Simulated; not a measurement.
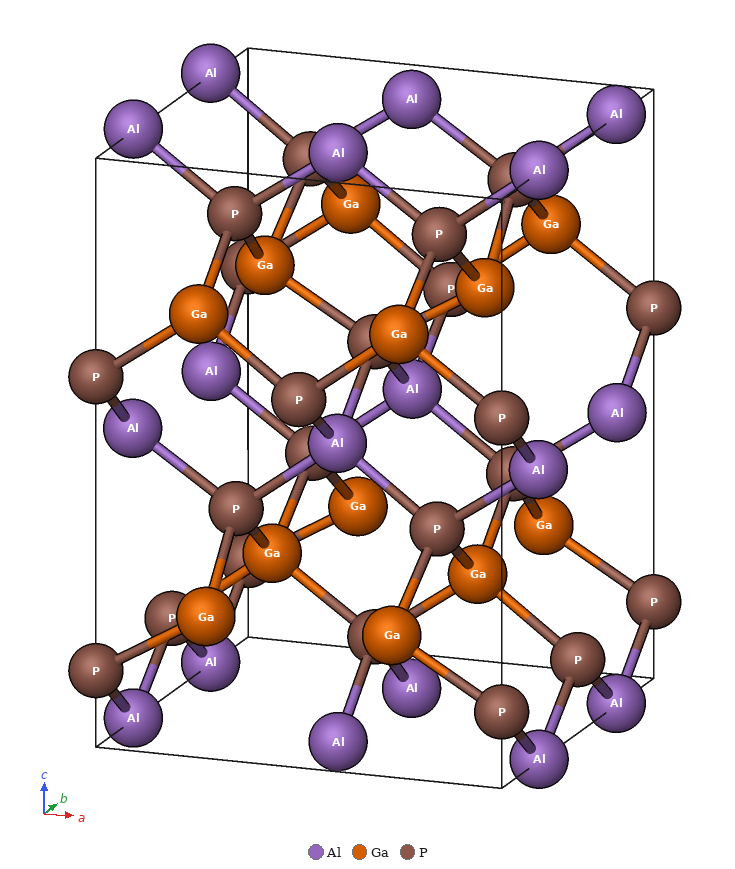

A ball-and-stick rendering, viewed slightly off an axis. The wireframe shows the conventional unit cell.

Bonds shown: Al–P up to 2.96 Å, Ga–P up to 2.98 Å (cut-off distances).

The composition is Al$_{4}$Ga$_{4}$P$_{7}$.

What surrounds each P atom?

Each P has two Ga and two Al in a distorted tetrahedral arrangement.

How do the bonded atoms link up through the crystal?

The bonds build a three-dimensional framework.

The starting point was a structure listed in the Materials Project. Later steps of the study changed the cell or its atoms. It was set up as input for a calculation with the program.

Timing: the PBE path search behind this was stopped at its time limit after 38 min of wall time on 4 threads of Arm Neoverse V1. Shared host; development build.
